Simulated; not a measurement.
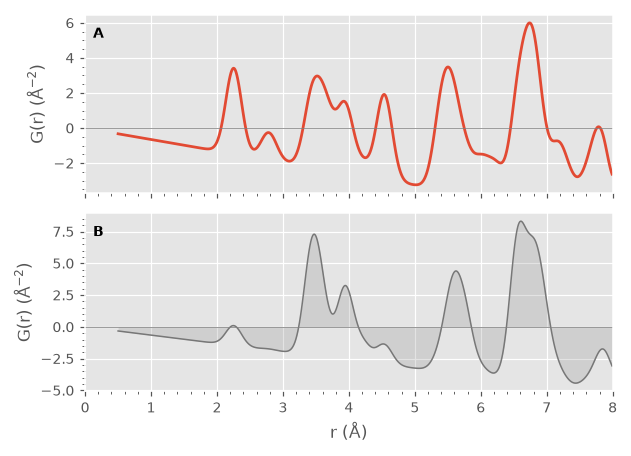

Two calculated pair distribution functions of the same structure of Tb₂TeO₂, one with X-ray weights (atomic numbers) and one with neutron weights (tabulated coherent scattering lengths, natural isotope mix where the element has one), both with peak width σ = 0.12 Å. Basis of the simulation: the input geometry of an electronic-structure calculation (not necessarily at equilibrium).

Q: Which curve is the neutron PDF?

A: Curve A is the neutron PDF and B the X-ray PDF. The weight that changes most is that of O–Tb (first at 2.26 Å): 0.11 for X-rays, 0.33 for neutrons.

Q: Give the weight with which each partial g(r) enters the total (Faber–Ziman weights, summing to 1).

A:
| pair | X-ray | neutron |
| --- | --- | --- |
| Te–Te | 0.07 | 0.03 |
| Te–O | 0.04 | 0.13 |
| Te–Tb | 0.34 | 0.17 |
| O–O | 0.01 | 0.13 |
| O–Tb | 0.11 | 0.33 |
| Tb–Tb | 0.43 | 0.21 |

Scattering lengths used: Te 5.80 fm, O 5.80 fm, Tb 7.38 fm.

Run time: the run behind this (5 atoms in its input) took 46 s of wall time on 2 threads (processor not recorded). The program was a development build.
